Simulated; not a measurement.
Take the following structure.

```yaml
crystal:
  lattice:
    - [3.29690, 0.00000, 0.00000]
    - [0.00000, 3.29690, 0.00000]
    - [0.00000, 0.00000, 8.21695]
  atoms:
    - { symbol: Si, position: [0.00000, 0.00000, 0.37195] }
    - { symbol: Si, position: [0.50000, 0.50000, 0.12805] }
    - { symbol: Mo, position: [0.00000, 0.00000, 0.00000] }
    - { symbol: Si, position: [0.50000, 0.50000, 0.87195] }
    - { symbol: Si, position: [0.00000, 0.00000, 0.62805] }
    - { symbol: Mo, position: [0.50000, 0.50000, 0.50000] }
```

Give a crystallographic description of this input.

Answer. Chemical formula Si₂Mo. Symmetry: I4/mmm (No. 139), body-centred tetragonal lattice. It has 6 atoms to the cell (4 Si, 2 Mo). About every Si there are five Mo and one Si (2.56 to 3.06 Å to Mo, 2.10 Å to Si). The neighbours of Mo are ten Si at 2.56 to 3.06 Å. Some metal-metal contacts may not be counted. The bonds build a three-dimensional framework.

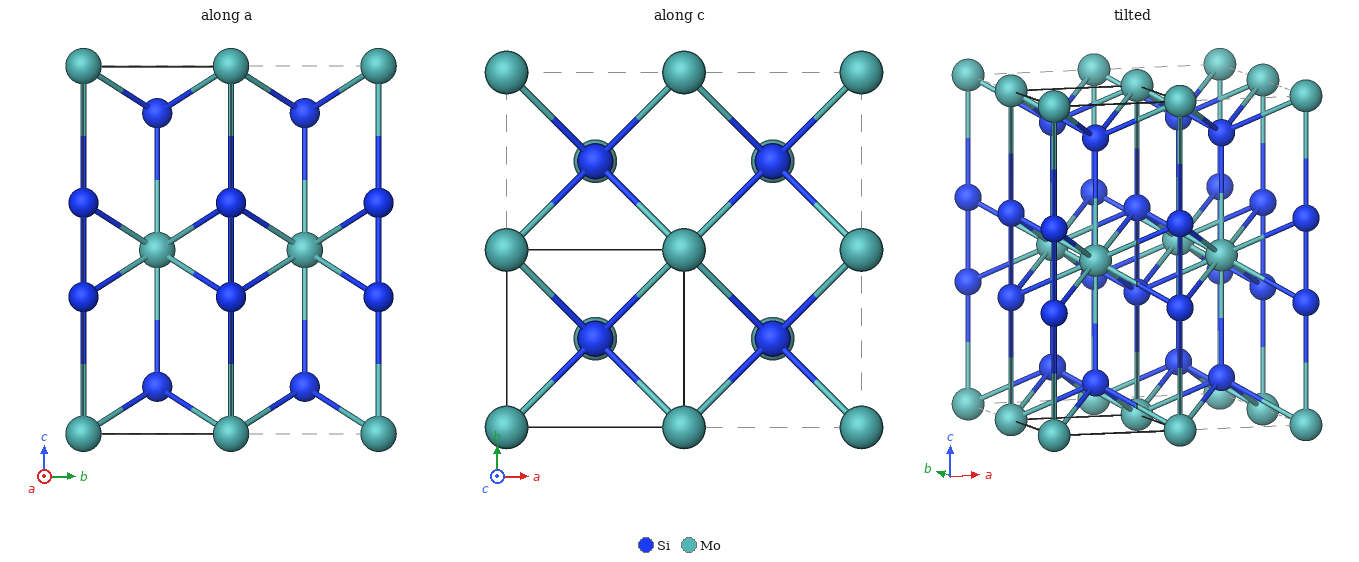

Ball-and-stick drawing of the structure, looking along the a axis, along the c axis and slightly off an axis. One conventional unit cell is drawn solid; the view covers 2×2×1 cells.

The cell started as a structure as deposited in the Crystallography Open Database. The cell was then strained or its atoms displaced on purpose. The program was used for an electronic-structure calculation on it.

At this level of theory the cell isn't at rest (forces up to 7.1 eV/Å), so its distances can differ from those at equilibrium, the more so the softer the solid.

The PBEsol single point behind this (3 atoms in its input) took 14 s of wall time on one thread (processor not recorded). The program was a development build.
